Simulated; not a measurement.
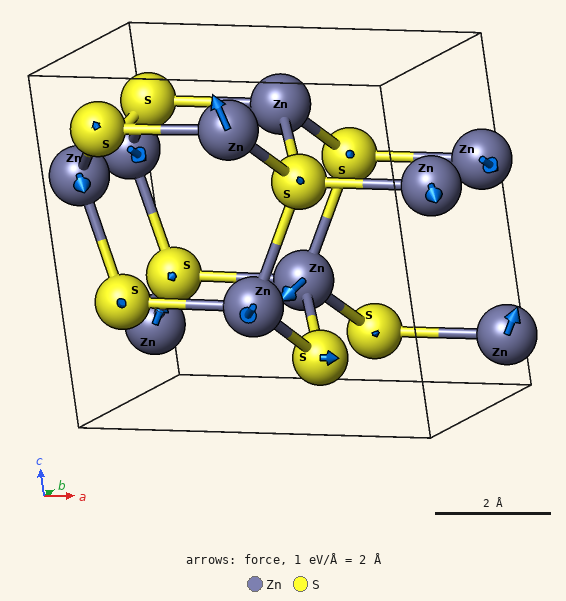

Starting geometry of a defect cell of composition Zn7S8 (cell charge −1) with the computed forces as blue arrows. The picture is a ball-and-stick view of the cell of the calculation, seen slightly off an axis.

Case: Zn vacancy (site b), charge -1, atoms relaxed at the host's cell.

Level of theory: DFT PBE, scalar-relativistic, plane waves, PAW. Settings: plane-wave cutoff 420 eV; k-point mesh 4 × 3 × 3; occupations gaussian; smearing width 0.01 eV; mesh shifted by (0.5, 0, 0); collinear spin; atoms relaxed in a fixed cell; force threshold 0.025 eV/Å; at most 45 steps.

Is this structure relaxed? If not, where do the atoms go?

It isn't relaxed: the largest force vector, on Zn atoms, is 0.35 eV/Å. The atoms end up moving mostly along the starting forces (cosine between the two patterns 0.85). Over 3 geometry steps the energy falls by 69.3 meV per cell of the calculation. The largest force component goes from 0.32 to 0.016 eV/Å. The largest move is that of an S atom, 0.11 Å along +a. By element the largest moves are S 0.11 Å, Zn 0.07 Å. The lattice vectors keep their values. Among the contacts that change: S–Zn 2.370 → 2.405 Å, S–Zn 2.361 → 2.392 Å, S–Zn 2.334 → 2.320 Å. Bond angles that change, for instance: S–Zn–S 108.1° → 112.3°, S–Zn–S 109.9° → 113.9°, Zn–S–Zn 110.2° → 106.4°.

Limits of the set-up: the periodic images lie only 6.3 Å apart, so the values are limited by the cell's size; the cell is charged, on a uniform background, and energies carry no finite-size correction.

Cost: the PBE relaxation behind this (15 atoms in its input) took 35 s (wall time) on 4 threads of Intel Xeon 6975P-C (Granite Rapids), with a peak memory of 1.1 GiB. Launch command: `dft run input.yaml --threads 4 --pin off --max-ram 8192MiB --backend cpu --events-out ev --progress --plain --runs-dir out`. The machine was shared with other jobs. The program was a development build.
